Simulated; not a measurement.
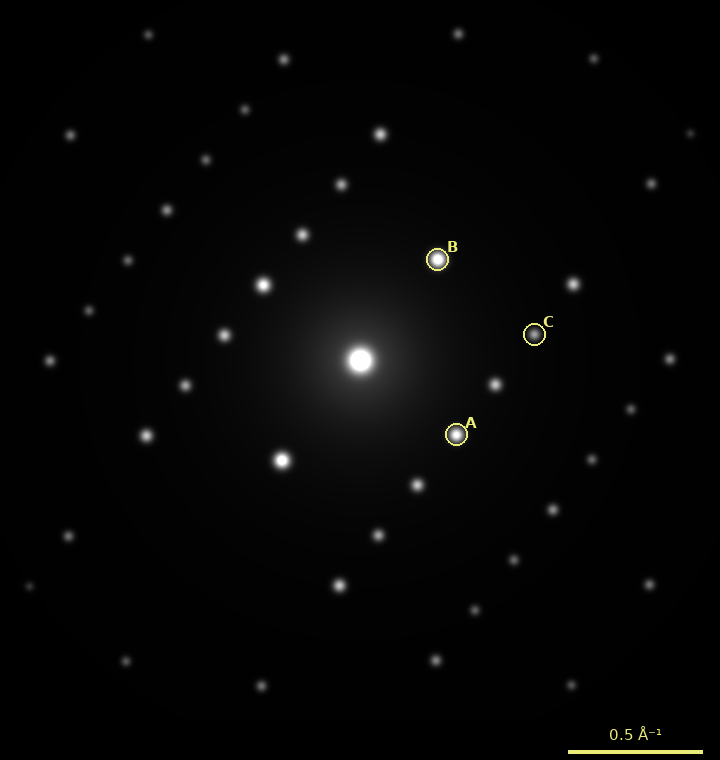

The pattern is a kinematic simulation for 200 kV electrons (no multiple scattering; isotropic B = 1 Å²). The zone axis points towards the electron source and the pattern is seen from the source side.

The sample is C, space group P6_3/mmc (No. 194), a = 2.52 Å, c = 4.19 Å (hexagonal axes). Structure: coordinates from a relaxation with DFT, revPBE, plane waves (420 eV) with PAW, scalar-relativistic.

Spot A is indexed 0 -1 0 and spot B 0 0 -2.

Q: Index the other marked spot.

A: C = A + B = 0 -1 -2 (d = 1.512 Å).

Q: Give [uvw].

A: The cross product of A and B is parallel to [100]; every spot obeys hu + kv + lw = 0.

Q: What are the spacings of A and B and the angle between them?

A: d(A) = 2.183 Å, d(B) = 2.097 Å, and the angle is 90.0°.

Cost: the revPBE relaxation behind this (4 atoms in its input) needed 3.1 s (wall time) on 2 threads of Arm Neoverse V1. The host was shared, so the time is rough. The program was a development build.
